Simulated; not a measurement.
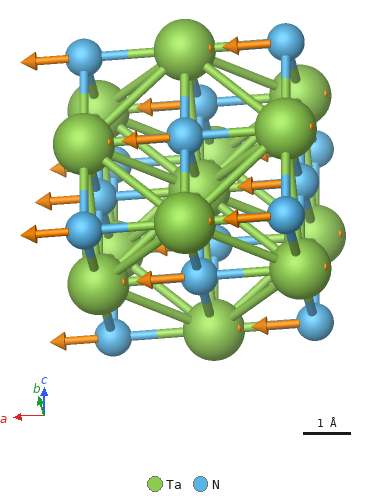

One vibrational mode of crystalline TaN relaxed at 20 GPa at the zone centre. Displacements are drawn as orange arrows; their common scale and sign are arbitrary. The picture is a ball-and-stick view of the conventional cell (4 times the calculation's cell), seen from a free direction. Lengths and directions refer to the drawn axes.

Level of theory: DFT PBE, scalar-relativistic, plane waves, PAW.

Input file:
```yaml
crystal:
  lattice:
    - [0.0, 2.1697580953, 2.1697580953]
    - [2.1697580953, 0.0, 2.1697580953]
    - [2.1697580953, 2.1697580953, 0.0]
  atoms:
    - { symbol: Ta, position: [0.5, 0.5, 0.5] }
    - { symbol: "N", position: [0.0, 0.0, 0.0] }
basis:
  ecutwfc: 420
kpoints:
  mp_grid: { grid: [16, 16, 16] }
hamiltonian:
  xc: pbe
scf:
  occupations: { method: fermi_dirac, width: 0.15 }
output:
  eigenvalues: true
phonons:
  method: dfpt
  eigenvectors: true
```

Run as
```bash
dft run input.yaml --threads 1 --pin off --max-ram 3072MiB --backend cpu --events-out ev --progress --plain --runs-dir out
```

The frequencies depend somewhat on the k-mesh and the smearing.

Give the symmetry, activity and frequency of this mode.

This is the T₁u mode (triply degenerate; one member of the set is drawn) at 451 cm⁻¹, the only optical level, infrared-active by symmetry. The N sublattice moves against the Ta sublattice, along a; it stretches short N–Ta bonds (2.17 Å); the kinetic energy is shared as N 93 %, Ta 7 %. In this calculation the crystal has no gap, so free carriers would screen its infrared response.

Run time: the PBE phonon run behind this needed 12 s of wall time on one thread of AMD EPYC 9R45 (Zen 5), with a peak memory of 0.63 GiB. The host was shared with other jobs. The program was a development build.
